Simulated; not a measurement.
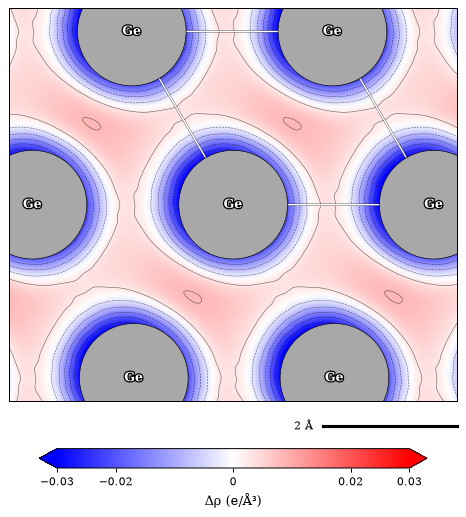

Ge. Difference of the valence pseudo-densities of two functionals at the same geometry, on the (001) plane of the calculation cell: one of HF and HSESOL less the other.

Space group Cmcm; a cell that goes back to a database of computed crystals (as listed there, or changed since), not necessarily the ambient phase.

Both computed with an electronic-structure code (plane waves, PAW), on the same k-point mesh. Grey discs cover the atomic cores.

Question: Which was subtracted from which, and what does the map show?

Answer: It is HF less HSESOL. Against HSESOL, HF gives less density around Ge (−0.013 e/Å³ on average at 1.0 Å from the nucleus) and more density in the space between the atoms (+0.005 e/Å³ on average).

Time and hardware: of two timed runs behind this, the shorter took 12 s of wall time and the longer 29 s, on one NVIDIA H100 GPU, with 2 threads of AMD EPYC 7R13 (Zen 3). Shared hosts; development build.
